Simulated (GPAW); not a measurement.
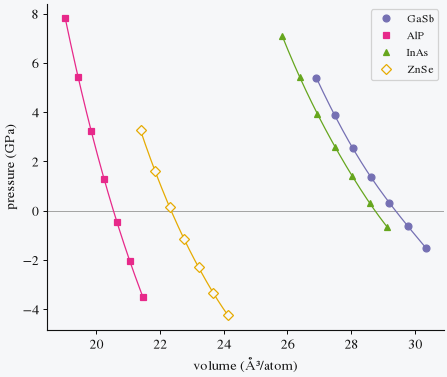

Figure. Pressure against volume, with one curve for each compound, for AlP, GaSb, InAs and ZnSe (all in space group F-43m (No. 216)).

Settings that differ: GaSb: k mesh 6×6×6; AlP: k mesh 8×8×8; InAs: k mesh 6×6×6; ZnSe: k mesh 7×7×7.

The fitted equilibrium volumes, smallest first, are AlP 20.544, ZnSe 22.357, InAs 28.765, GaSb 29.385 Å³/atom. The fitted bulk moduli, smallest first, are GaSb 48.9, InAs 52.5, ZnSe 66.8, AlP 87.2 GPa. For GaSb, the pressure falls from 5.39 GPa at volume 26.91 Å³/atom to −1.51 GPa at 30.34 Å³/atom, and changes sign near 29.39 Å³/atom. For AlP, the pressure falls from 7.80 GPa at volume 19.03 Å³/atom to −3.49 GPa at 21.46 Å³/atom, and changes sign near 20.55 Å³/atom. For InAs, the pressure falls from 7.08 GPa at volume 25.84 Å³/atom to −0.68 GPa at 29.14 Å³/atom, and changes sign near 28.75 Å³/atom.

Computed with GPAW 26.7.0: PAW DFT in plane waves, on a grid or in atomic orbitals, no spin polarisation; energies at scaled volumes of the given cell, shape and fractions fixed, counted from the fit's minimum, third-order Birch-Murnaghan fit. Level: revPBE with D3.

occupations Fermi–Dirac; smearing width 0.05 eV; potentials GPAW PAW data sets (gpaw data 1.2.1); wave cutoff 600 eV.

Timing: 4 timed runs behind this (revPBE+D3 equation of state; inputs of 2 atoms) took 46 to 89 s of wall time each, on one thread of Arm Neoverse V1 or Intel Xeon Platinum 8488C (Sapphire Rapids). The hosts were shared with other jobs, which can slow a run.
